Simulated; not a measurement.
# InTe: electron–phonon coupling

The task, for InTe: tighten the relaxation for response calculations and compute electron–phonon coupling and what follows from it.

Computed with an electronic-structure code (DFT PBE, scalar-relativistic, plane waves, PAW, unless a step's input says otherwise).

1 further run of the same task is left out (set aside as unsound or not needed).

## Step 1: The starting structure

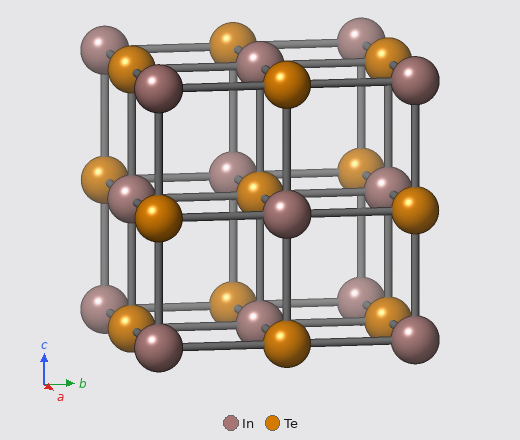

The starting structure, seen slightly off an axis (indium brown, tellurium orange). Atoms on the faces are drawn again on the opposite ones. The cell drawn here is the conventional one.

As a file:

```
CELL_PARAMETERS angstrom
0.00000 3.14338 3.14338
3.14338 0.00000 3.14338
3.14338 3.14338 0.00000
ATOMIC_POSITIONS crystal
In 0.00000 0.00000 0.00000
Te 0.50000 0.50000 0.50000
```

This cell was relaxed beforehand with the same method: volume 31.06 Å³/atom, gap on the mesh none (metal).

## Step 2: A stricter relaxation, with the smearing for a metal

Response functions are second derivatives at a minimum, so forces and stress are first brought close to zero on the mesh and occupations that the response runs use.

Contents of input.yaml:

```yaml
crystal:
  lattice:
    - [0.0, 3.1433782205, 3.1433782205]
    - [3.1433782205, 0.0, 3.1433782205]
    - [3.1433782205, 3.1433782205, 0.0]
  atoms:
    - { symbol: In, position: [0.0, 0.0, 0.0] }
    - { symbol: Te, position: [0.5, 0.5, 0.5] }
basis:
  ecutwfc: 420
kpoints:
  mp_grid: { grid: [12, 12, 12] }
hamiltonian:
  xc: pbe
scf:
  occupations: { method: fermi_dirac, width: 0.15 }
output:
  forces: true
  stress: true
  eigenvalues: true
relax:
  adjacent_minimum: "off"
  f_tol: 0.001
  max_steps: 60
  cell: { stress_tol: 0.01 }
```

On the command line:

```
> dft run input.yaml --threads 4 --pin off --max-ram 10240MiB --backend cpu --events-out ev --progress --plain --runs-dir out
```

Log (excerpt; [...] marks lines left out):

```text
Warning: RAYON_NUM_THREADS=4 ignored (pool sized by the plan → 4); use --threads N
[...]
Pseudopotentials: kind: paw
Pseudopotential: In, paw, valence charge 13, recommended cutoff 420 eV (normal), In.paw
Pseudopotential: Te, paw, valence charge 16, recommended cutoff 420 eV (normal), Te.paw
Functional definition: PBE
[...]
Crystal: 2 atoms, lattice volume = 62.118 Å³
Basis set: ecut = 420 eV, 1243 PW (Γ), exchange–correlation on 60×60×60 points (8 copies of the dense FFT grid, shifted against one another)
Bands: 19, of which v1, the nominal top of the filled ones, is band 15 counted from 1 (14 counted from 0)
Symmetry: 48 space group operations
Space group: Fm-3m (ITA 225), of the structure as read, at distance tolerance 4.0e-5 Å
k-points: 72 of 1728
[...]
SCF iter   1: F=—  HF=-12578.430274 eV  |F-HF|=—  |Δ(HF+E_count)|=         —  Δρ=1.08e-3  dr2=1.25e-3  ethr=1.77e-3  ⟨swp⟩=5.8  Hψ=6866  notcnv=0
[...]
relax step   1: F+E_penalty+E_count = -12578.42862389 eV  Δ(F+E_penalty+E_count) = +0.000e0 eV  max|allowed force component| = 6.548e-29 eV/Å  Δτ_max = 0.0000 Å  P = +0.151 GPa  Ω = 62.118 Å³  (7 SCF iters, dr2 threshold 1.00e-7 eV, accepted)
[...]
SCF converged after 5 iterations
Free energy (F): -12578.428736 eV
[...]
E sigma→0 (E₀):  -12578.395144 eV
Entropy (-TS):   -0.067184 eV (-33.592 meV/atom)
Fermi energy:    8.857750 eV
[...]
--- Forces (eV/Å), atoms counted from 1 ---
  atom   1  In     0.00000000    -0.00000000    -0.00000000
  atom   2  Te     0.00000000    -0.00000000     0.00000000
[...]
--- Stress (GPa, compression-positive) ---
       -0.000248       0.000000       0.000000
       -0.000000      -0.000248      -0.000000
        0.000000      -0.000000      -0.000248
  P = ⅓ Tr σ = -0.0002 GPa (-0.002 kbar)
--- Band table (eV; the first three rows and the last of 72) ---
  k-point 0: bands = ["-27.9595", "-27.9595", "-27.9577", "-27.9577", "-27.9577", "-5.6893", "-5.6893", "-5.6724", "-5.6724", "-5.6724", "-3.2606", "6.4630", "7.4208", "7.4208", "7.4208", "14.1006", "14.1006", "14.1006", "14.5594"]
[...]
--- Relaxed structure (3 steps of the walk, 3 accepted, 1 SCFs on fresh bases) ---
  F+E_penalty+E_count = -12578.42873594 eV   max|allowed force component| = 6.837e-30 eV/Å   (the final SCF, on the basis selected at the relaxed cell)
  cell:  # Å, volume = 62.3583 Å³
    - [3.8215290246716913e-35, 3.147420303159868, 3.147420303159868]
    - [3.147420303159868, 2.8024546180925743e-34, 3.147420303159868]
    - [3.147420303159868, 3.147420303159868, 2.0381488131582358e-34]
  atoms:
    - { symbol: In, position: [-1.9784920370595974e-35, 2.04231436083318e-35, 7.658678853084737e-36] }
    - { symbol: Te, position: [0.5, 0.5, 0.5] }
```

Wall time 3.7 s (4 threads of Intel Xeon Platinum 8488C (Sapphire Rapids), shared host); peak memory 0.48 GiB.

The steps of the relaxation:

```csv
step,E - E(step 1) (eV/cell),largest force component (eV/Å),pressure (GPa),volume (Å³)
1,0.0000,0.0000,0.15,62.12
2,-0.0001,0.0000,-0.02,62.39
3,-0.0001,0.0000,0.00,62.36
4,-0.0001,0.0000,0.00,62.36
```

Step 1 is the start. Step 4 repeats the geometry before it on a plane-wave basis chosen anew for that cell, so its energy need not be comparable with the rows above.

Lengths and angles in the start's conventional setting:

|  | before | after | change |
| --- | --- | --- | --- |
| a (Å) | 6.287 | 6.295 | +0.1 % |
| b (Å) | 6.287 | 6.295 | +0.1 % |
| c (Å) | 6.287 | 6.295 | +0.1 % |
| volume (Å³/atom) | 31.06 | 31.18 | +0.4 % |
| shortest distance (Å) | 3.143 | 3.147 | +0.1 % |
| space group (0.01 Å) | Fm-3m | Fm-3m | same |

Forces and stress were held to the start's 48 operations: a distortion of lower symmetry was not tested.

(Part 1 of 2 ends here.)
